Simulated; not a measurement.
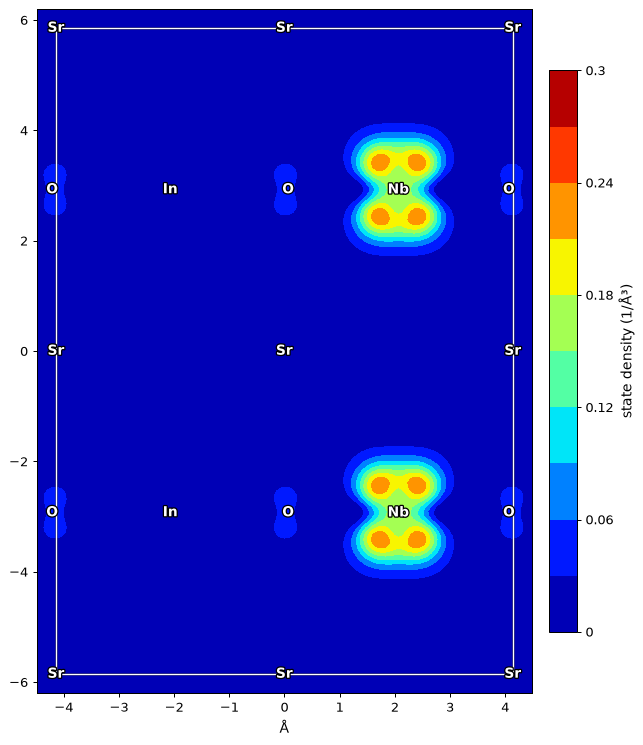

The picture shows: Sr2NbInO6. Density of the Kohn–Sham states from +3.5 to +4.1 eV about the valence-band maximum (the bottom of the conduction band), scaled to one electron a cell: a map on the (011) plane of the conventional cell.

Space group Fm-3m; not relaxed (largest force 0.5 eV/Å); the calculation finds a residual pressure of about −2 GPa at this fixed cell. The cell comes from a database of computed structures, not from a measurement.

Theory: DFT PBE, scalar-relativistic, plane waves, PAW.

In a PAW calculation such maps are meaningful between the atoms, not at the nuclei.

> Which atoms and orbitals make up these states?

Projected on a minimal set of atomic orbitals (Löwdin), they are Nb 4d (70 %) and O 2p (25 %).
- In space (atomic cells sized by Bader volumes) the density divides as Nb about 50 %, O about 45 %, Sr little and In little.
- It nearly vanishes midway along the shortest Nb–O contact.
- It nearly vanishes midway along the shortest In–O contact.
- Little of the density lies between the atoms' surroundings.

Timing: of two timed runs behind this (inputs of 10 atoms), the shorter needed 8.1 s of wall time and the longer 56 s, on 2 threads of Arm Neoverse N1. Launch command: `dft run input.yaml --threads 2 --pin off --max-ram 4096MiB --backend cpu --events-out ev --progress --plain --runs-dir out`. The hosts were shared, and the program was a development build.
